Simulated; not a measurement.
## Two runs on ZnO

System: ZnO (4 atoms in the cell).
Method of the first run: DFT LDA, scalar-relativistic, plane waves, PAW, no spin polarisation.

The structure derives from a Materials Project entry. Text and figures count atoms from 1; the logs count them from 0 in places.

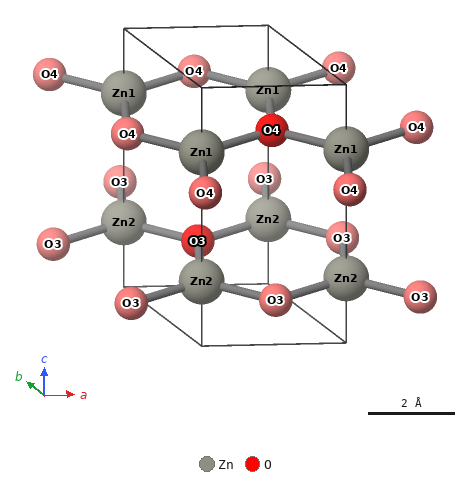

The structure (ball-and-stick view of the cell of the calculation, seen at an oblique angle; neighbours outside the cell are drawn fainter; atoms are numbered from 1 in the order of the input).

### Input, the first run
```yaml
crystal:
  lattice:
    - [3.3866061734, 0.0, 0.0]
    - [-1.6933030867, 2.9328869788, 0.0]
    - [0.0, 0.0, 6.9165281095]
  atoms:
    - { symbol: Zn, position: [0.0, 0.0, 0.75] }
    - { symbol: Zn, position: [0.0, 0.0, 0.25] }
    - { symbol: O, position: [0.3333333333, 0.6666666667, 0.25] }
    - { symbol: O, position: [0.6666666667, 0.3333333333, 0.75] }
basis:
  ecutwfc: 420
kpoints:
  mp_grid: { grid: [9, 9, 4] }
hamiltonian:
  xc: lda
scf:
  occupations: { method: gaussian, width: 0.05 }
output:
  forces: true
  stress: true
  eigenvalues: true
```

Command:
```bash
dft run input.yaml --threads 1 --pin off --max-ram 1228MiB --backend cpu --events-out ev --progress --plain --runs-dir out
```

Hardware: 1 thread of an Arm (aarch64) CPU, shared host.

### Output, shortened to warnings, some set-up lines, iterations and results (the first run)
```
Basis set: ecut = 420 eV, 1355 PW (Γ)
Symmetry: 24 space group operations
k-points: 36 of 324
Initial density: superposition of atomic densities (neutral atoms: chi_scale 0, normalization atom), corrected by the library's trained network
[...]
SCF iter   1: F=—  HF=-7602.197306 eV  |F-HF|=—  |Δ(HF+E_count)|=         —  Δρ=1.81e-2  dr2=2.28e-1  ethr=1.77e-3  ⟨swp⟩=5.7  Hψ=3377  notcnv=0
SCF iter   2: F=—  HF=-7602.148301 eV  |F-HF|=—  |Δ(HF+E_count)|=   4.90e-2  Δρ=5.87e-3  dr2=9.31e-3  ethr=6.34e-4  ⟨swp⟩=2.3  Hψ=1530  notcnv=0
SCF iter   3: F=—  HF=-7602.145929 eV  |F-HF|=—  |Δ(HF+E_count)|=   2.37e-3  Δρ=1.95e-3  dr2=1.89e-3  ethr=2.59e-5  ⟨swp⟩=2.1  Hψ=1421  notcnv=0
SCF iter   4: F=—  HF=-7602.145525 eV  |F-HF|=—  |Δ(HF+E_count)|=   4.05e-4  Δρ=9.86e-4  dr2=4.56e-4  ethr=5.25e-6  ⟨swp⟩=2.3  Hψ=1305  notcnv=0
SCF iter   5: F=—  HF=-7602.145274 eV  |F-HF|=—  |Δ(HF+E_count)|=   2.50e-4  Δρ=2.10e-4  dr2=4.38e-5  ethr=1.27e-6  ⟨swp⟩=2.0  Hψ=1322  notcnv=0
SCF iter   6: F=—  HF=-7602.145280 eV  |F-HF|=—  |Δ(HF+E_count)|=   5.08e-6  Δρ=5.43e-5  dr2=1.71e-6  ethr=1.22e-7  ⟨swp⟩=2.8  Hψ=1463  notcnv=0
SCF iter   7: F=—  HF=-7602.145280 eV  |F-HF|=—  |Δ(HF+E_count)|=   1.76e-8  Δρ=1.27e-5  dr2=1.26e-7  ethr=4.75e-9  ⟨swp⟩=2.5  Hψ=1428  notcnv=0
SCF iter   8: F=-7602.145280 eV  HF=-7602.145280 eV  |F-HF|=2.92e-10  |Δ(HF+E_count)|=   2.27e-8  Δρ=3.22e-6  dr2=8.11e-9  ethr=2.78e-10  ⟨swp⟩=3.6  Hψ=2358  notcnv=0
SCF 1 converged in 8 iterations: F = -7602.145280 eV  dr2 = 8.11e-9
SCF converged after 8 iterations
Free energy (F): -7602.145280 eV
Harris-Foulkes:  -7602.145280 eV  (|F-HF|=2.92e-10)
Internal energy: -7602.145280 eV  (E = F + TS)
E sigma→0 (E₀):  -7602.145280 eV
Fermi energy:    2.873446 eV
--- Per-component energies (eV) ---
  E_band       = -93.014307
  E_kinetic    = 601.335468
  E_local      = -4848.191396  (includes V_loc(G=0)·N_el)
  E_nonlocal   = 1340.386785
  E_hartree    = 1988.882725
  E_xc         = -409.614018
  E_vxc        = -285.354259  (∫ρ·V_xc dr)
  E_paw        = -3812.021443  (= ΣΔE_a)
  E_vpaw       = -878.964589  (= ΣTr[D̂ρ^β])
  E_aug_tail   = 0.004231  (compensation charges beyond the density's cutoff)
  E_ewald      = -2466.235756
  E_core_change = 3.308126  (= ΣΔE_core)
  E_smearing   = -0.000000  (= −TS)
  E_closure    = 0.000000  (closes the sum)
  Σ components = -7602.145280   (vs F -7602.145280, Δ=0.00e0)
--- Forces (eV/Å), atoms counted from 1 ---
  atom   1  Zn     0.00000000     0.00000000     0.00000000
  atom   2  Zn     0.00000000    -0.00000000     0.00000000
  atom   3  O      0.00000000     0.00000000     0.00000000
  atom   4  O     -0.00000000    -0.00000000     0.00000000
  max |Σ_I F_I| component: 1.39e-16 eV/Å
--- Stress (GPa, compression-positive) ---
      -20.480240       0.000000       0.000000
       -0.000000     -20.480240       0.000000
        0.000000       0.000000      -1.871051
  P = ⅓ Tr σ = -14.2772 GPa (-142.772 kbar)
```

The second run used a changed input.

### The two runs side by side

```tsv
quantity	the first run	the second run
outcome	converged	converged
free energy per atom (eV)	−1900.5363	−1900.5332
gap on the mesh (eV)	0.64	0.66
pressure (GPa)	−14.28	−14.07
volume per atom (Å³)	17.17	17.44
largest force (eV/Å)	0.000	0.000
SCF iterations	8	8
irreducible k-points	36	36
plane waves at Γ	1355	1355
wall time (shared host)	3.7 s	3.3 s
```

Which change of the input explains these differences?

The change (lines with − go, lines with + come):
```diff
-    - [0.0, 0.0, 6.9165281095]
+    - [0.0, 0.0, 7.0234847298]
```

With the same functional and potentials, the second run lies 3.1 meV per atom higher. The pressure goes from −14.28 to −14.07 GPa. The volume per atom goes from 17.17 to 17.44 Å³. The number of SCF iterations is the same.

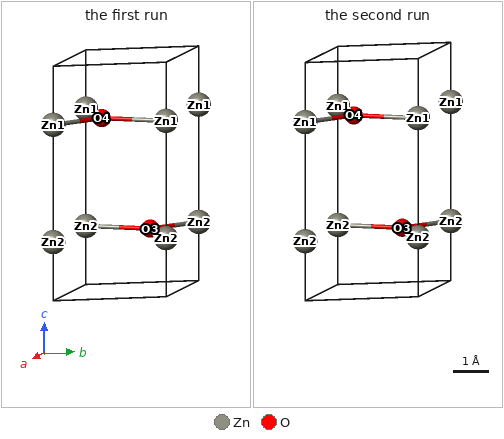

The two input geometries at one scale (ball-and-stick view of the cell of the calculation, seen slightly off an axis). No atom moves by more than 0.005 Å relative to the cell. The volume changes by +1.5 %, with a = b stay at 3.387 Å, c 6.917 → 7.023 Å (+1.5 %).

### Output, shortened to warnings, some set-up lines, iterations and results (the second run)
```
Basis set: ecut = 420 eV, 1355 PW (Γ)
Symmetry: 24 space group operations
k-points: 36 of 324
Initial density: superposition of atomic densities (neutral atoms: chi_scale 0, normalization atom), corrected by the library's trained network
[...]
SCF iter   1: F=—  HF=-7602.183906 eV  |F-HF|=—  |Δ(HF+E_count)|=         —  Δρ=1.78e-2  dr2=2.24e-1  ethr=1.77e-3  ⟨swp⟩=5.7  Hψ=3386  notcnv=0
SCF iter   2: F=—  HF=-7602.135904 eV  |F-HF|=—  |Δ(HF+E_count)|=   4.80e-2  Δρ=5.82e-3  dr2=9.40e-3  ethr=6.23e-4  ⟨swp⟩=2.3  Hψ=1518  notcnv=0
SCF iter   3: F=—  HF=-7602.133519 eV  |F-HF|=—  |Δ(HF+E_count)|=   2.39e-3  Δρ=1.92e-3  dr2=1.84e-3  ethr=2.61e-5  ⟨swp⟩=2.1  Hψ=1410  notcnv=0
SCF iter   4: F=—  HF=-7602.133129 eV  |F-HF|=—  |Δ(HF+E_count)|=   3.90e-4  Δρ=9.64e-4  dr2=4.49e-4  ethr=5.12e-6  ⟨swp⟩=2.2  Hψ=1296  notcnv=0
SCF iter   5: F=—  HF=-7602.132887 eV  |F-HF|=—  |Δ(HF+E_count)|=   2.42e-4  Δρ=2.08e-4  dr2=4.55e-5  ethr=1.25e-6  ⟨swp⟩=2.0  Hψ=1322  notcnv=0
SCF iter   6: F=—  HF=-7602.132890 eV  |F-HF|=—  |Δ(HF+E_count)|=   3.73e-6  Δρ=5.45e-5  dr2=1.76e-6  ethr=1.26e-7  ⟨swp⟩=2.8  Hψ=1464  notcnv=0
SCF iter   7: F=—  HF=-7602.132890 eV  |F-HF|=—  |Δ(HF+E_count)|=   1.49e-8  Δρ=1.30e-5  dr2=1.35e-7  ethr=4.88e-9  ⟨swp⟩=2.5  Hψ=1410  notcnv=0
SCF iter   8: F=-7602.132890 eV  HF=-7602.132890 eV  |F-HF|=4.46e-10  |Δ(HF+E_count)|=   2.51e-8  Δρ=3.27e-6  dr2=8.42e-9  ethr=2.78e-10  ⟨swp⟩=3.8  Hψ=2466  notcnv=0
SCF 1 converged in 8 iterations: F = -7602.132890 eV  dr2 = 8.42e-9
SCF converged after 8 iterations
Free energy (F): -7602.132890 eV
Harris-Foulkes:  -7602.132890 eV  (|F-HF|=4.46e-10)
Internal energy: -7602.132890 eV  (E = F + TS)
E sigma→0 (E₀):  -7602.132890 eV
Fermi energy:    2.757698 eV
--- Per-component energies (eV) ---
  E_band       = -97.488128
  E_kinetic    = 601.326402
  E_local      = -4895.994457  (includes V_loc(G=0)·N_el)
  E_nonlocal   = 1340.447402
  E_hartree    = 2010.546296
  E_xc         = -409.569232
  E_vxc        = -285.296631  (∫ρ·V_xc dr)
  E_paw        = -3812.085398  (= ΣΔE_a)
  E_vpaw       = -879.071780  (= ΣTr[D̂ρ^β])
  E_aug_tail   = 0.004278  (compensation charges beyond the density's cutoff)
  E_ewald      = -2440.116305
  E_core_change = 3.308126  (= ΣΔE_core)
  E_smearing   = -0.000000  (= −TS)
  E_closure    = -0.000000  (closes the sum)
  Σ components = -7602.132890   (vs F -7602.132890, Δ=0.00e0)
--- Forces (eV/Å), atoms counted from 1 ---
  atom   1  Zn     0.00000000     0.00000000     0.00000000
  atom   2  Zn     0.00000000    -0.00000000     0.00000000
  atom   3  O      0.00000000     0.00000000     0.00000000
  atom   4  O      0.00000000    -0.00000000     0.00000000
  max |Σ_I F_I| component: 7.40e-17 eV/Å
--- Stress (GPa, compression-positive) ---
      -20.201765       0.000000       0.000000
        0.000000     -20.201765       0.000000
        0.000000       0.000000      -1.815040
  P = ⅓ Tr σ = -14.0729 GPa (-140.729 kbar)
```
